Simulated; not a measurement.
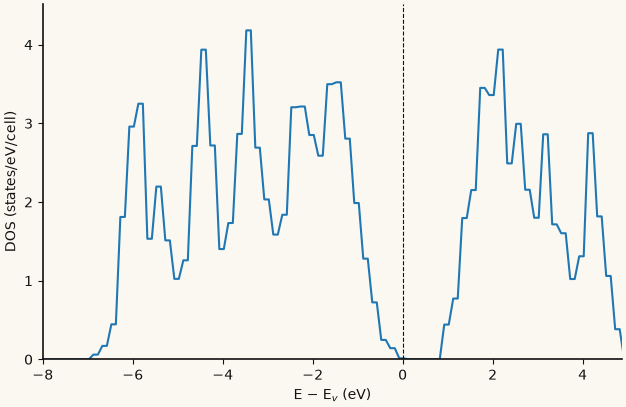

Density of states. Energies are counted from the top of the valence band.

Input of the run:

```yaml
crystal:
  lattice:
    - [1.58, 0.9122134253, 6.15]
    - [-1.58, 0.9122134253, 6.15]
    - [0.0, -1.8244268506, 6.15]
  atoms:
    - { symbol: Mo, position: [0.0, 0.0, 0.0] }
    - { symbol: S, position: [0.417, 0.417, 0.417] }
    - { symbol: S, position: [0.25, 0.25, 0.25] }
kpoints:
  mp_grid: { grid: [10, 10, 10] }
scf:
  occupations: { method: fermi_dirac, width: 0.05 }
hamiltonian:
  xc: pbesol
  pseudopotentials: { kind: all_electron, lapw: { basis_error: 0.002 } }
  hubbard:
    sites: [{ species: Mo, l: d, u_eff: 6 }]
    double_counting: fll
    projectors: ortho-atomic
output:
  forces: true
  stress: true
  eigenvalues: true
  dos: { projected: false, de: 0.2, e_range: [-14, 6] }
  hubbard: {}
```

System: MoS$_{2}$, space group R3m (No. 160), 3 atoms in the primitive cell.

Level of theory: PBEsol, Mo d U = 6 eV, all-electron LAPW, no spin polarisation, no spin-orbit coupling, 10×10×10 k mesh in the self-consistent step, Fermi-Dirac smearing of 0.05 eV.

Metal or insulator, going by the density of states?

There is a gap; over the k points computed it is 0.88 eV.

The density of states comes from the program's own step for it, whose mesh and broadening can differ from those of the self-consistent step. U is the effective U less J, on atomic orbitals that reach past the spheres. Spin-orbit coupling is left out, which matters for Mo.

The run behind this (3 atoms in its input) took 96 s of wall time on 2 threads of Intel Xeon at 2.5 GHz (Skylake/Cascade Lake), with a peak memory of 0.61 GiB. Launch command: `dft run input.yaml --threads 2 --pin off --max-ram 8192MiB --backend cpu --events-out ev --progress --plain --runs-dir out`. The host was shared with other jobs. The program was a development build.
